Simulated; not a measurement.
```xyz
40
Lattice="9.4589 0.0000 0.0000 0.0000 9.4589 0.0000 0.0000 0.0000 9.4589" Properties=species:S:1:pos:R:3 pbc="T T T"
Cs    2.3647    2.3647    2.3647
Cs    7.0942    7.0942    2.3647
Cs    7.0942    2.3647    7.0942
Cs    2.3647    7.0942    7.0942
Cs    7.0942    2.3647    2.3647
Cs    2.3647    7.0942    2.3647
Cs    2.3647    2.3647    7.0942
Cs    7.0942    7.0942    7.0942
Cs    4.7294    0.0000    0.0000
Cs    0.0000    4.7294    0.0000
Cs    0.0000    0.0000    4.7294
Cs    4.7294    4.7294    4.7294
Fe    0.0000    0.0000    0.0000
Fe    4.7294    4.7294    0.0000
Fe    4.7294    0.0000    4.7294
Fe    0.0000    4.7294    4.7294
F     1.9418    0.0000    0.0000
F     6.6712    4.7294    0.0000
F     6.6712    0.0000    4.7294
F     1.9418    4.7294    4.7294
F     7.5171    0.0000    0.0000
F     2.7876    4.7294    0.0000
F     2.7876    0.0000    4.7294
F     7.5171    4.7294    4.7294
F     0.0000    1.9418    0.0000
F     4.7294    6.6712    0.0000
F     4.7294    1.9418    4.7294
F     0.0000    6.6712    4.7294
F     4.7294    2.7876    0.0000
F     0.0000    7.5171    0.0000
F     0.0000    2.7876    4.7294
F     4.7294    7.5171    4.7294
F     0.0000    0.0000    1.9418
F     4.7294    4.7294    1.9418
F     4.7294    0.0000    6.6712
F     0.0000    4.7294    6.6712
F     4.7294    0.0000    2.7876
F     0.0000    4.7294    2.7876
F     0.0000    0.0000    7.5171
F     4.7294    4.7294    7.5171
```

Space group Fm-3m; not relaxed (largest force 0.4 eV/Å); the calculation finds a residual pressure of about 3 GPa at this fixed cell; spin-polarised. Net moment 5.0 μB in the 10-atom cell of the calculation; not all magnetic orders were tried. Effective Hubbard U: 5.3 eV on Fe d. The cell comes from a database of computed structures, not from a measurement.

Level of theory: DFT PBE+U, scalar-relativistic, plane waves, PAW.

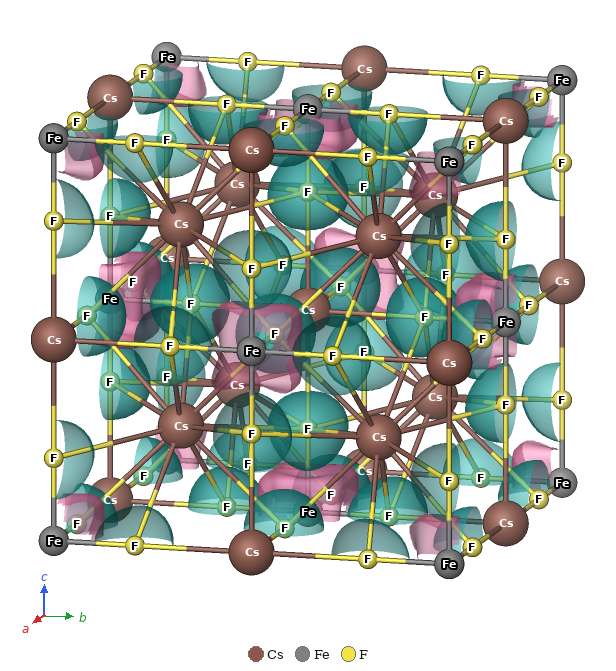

Cs$_{3}$FeF$_{6}$. Density of the crystal less the sum of free-atom densities: teal surfaces at +0.04 and pink ones at −0.04 e/Å³, in the conventional cell seen slightly off an axis (the regions close to the nuclei are left out). Cores are masked to 1.0 Å (Cs), 0.9 Å (Fe) and 0.6 Å (F).

The plotted fields are those of the smooth pseudo-waves, so they aren't physical inside the PAW spheres.

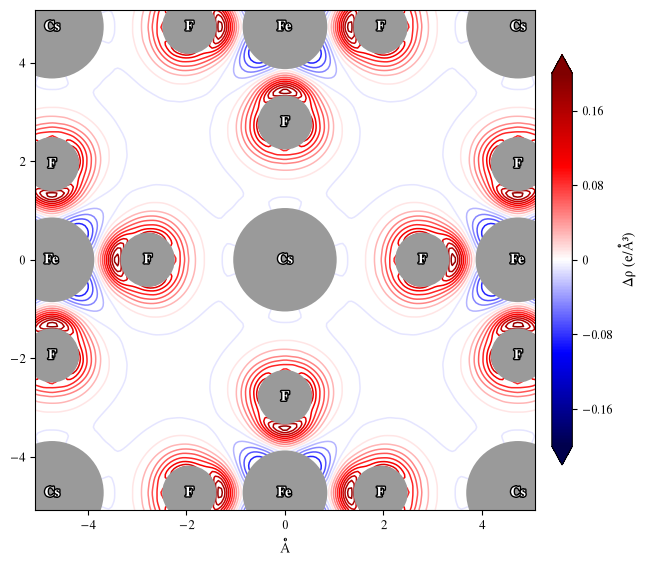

Also shown: a map on the (001) plane of the conventional cell, with grey discs over the atomic cores.

Q: What does the deformation density say about the bonding?

A: F–Fe (1.94 Å): Δρ is +0.04 e/Å³ at the midpoint (close to a masked core, so read it with care).
Cs–F (2.79 Å): Δρ is −0.006 e/Å³ at the midpoint, so little or no bond charge builds up halfway.
Over the whole cell, outside the masked cores, the largest gain lies at the edge of the masked core of F, and the largest loss lies at the edge of the masked core of Fe.
The rearranged charge, half the integral of |Δρ|, is about 0.22 e an atom.
Bader charges: Cs +0.91, Fe +2.08 and F −0.80 e.

Q: Metal or insulator at this level?

A: It is gapped, with a Kohn–Sham gap of 3.8 eV at the computed k-points.

The run took 83 s on 2 threads of Arm Neoverse N1 (shared host), peak memory 0.76 GiB.
